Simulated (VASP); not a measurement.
System: GaS, space group P6_3/mmc, 8 atoms in the cell; a = 3.588 Å, c = 15.423 Å (hexagonal axes). Starting point: PBE, VASP PAW PBE potentials, release 64 (Ga_d_GW, S_GW), no spin polarisation, no spin-orbit coupling, 6×6×1 k mesh, 500 eV cutoff, Gaussian smearing of 0.01 eV (VASP 6.6.1). Many-body step: G0W0 with GW iterations 1, cutoff of the response function 150 eV, frequency points 48 and empty bands 647.

In PBE the smallest gap over these k points is 1.54 eV, with direct gaps of 1.65 eV at Γ, 3.22 eV at M and 3.73 eV at K.

What does G0W0 give?

Answer. Over the k points that were corrected, the smallest gap goes from 1.54 eV in PBE (Γ to M) to 2.39 eV in G0W0 (Γ to M), a change of +0.85 eV (+55 %). Counted from the valence top, the lowest empty level moves by +1.16 eV at Γ, +0.85 eV at M and +0.80 eV at K; over the 7 points that were corrected the shifts run from +0.80 to +1.23 eV: a spread of 0.43 eV on a mean of 0.97 eV, so one scissor shift doesn't describe this level. The top filled level also moves against the valence top, by −0.12 eV at K. The quasiparticle weight (renormalisation factor) lies between 0.76 and 0.79 for the top filled and first empty levels.

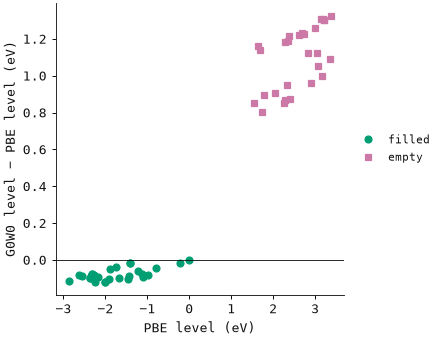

Change of each level from PBE to G0W0 against its PBE energy, both sets counted from their own valence top.

| k point | PBE direct gap (eV) | G0W0 direct gap (eV) |
| --- | --- | --- |
| Γ | 1.65 | 2.81 |
| M | 3.22 | 4.17 |
| K | 3.73 | 4.65 |

Bands, screening cutoff and mesh are small and nothing is extrapolated, so the quasiparticle values aren't converged. An odd mesh through Γ misses points on the zone boundary, where band edges often lie. The cell was derived from a database entry in an earlier step, so it needn't be the measured one.

Timing: the VASP run behind this (8 atoms in its input) took 29 min of wall time on 4 MPI ranks of Intel Xeon 6975P-C (Granite Rapids). Launch command: `mpirun -np 4 vasp_std > vasp.out`. The host was shared with other jobs, which can slow a run.
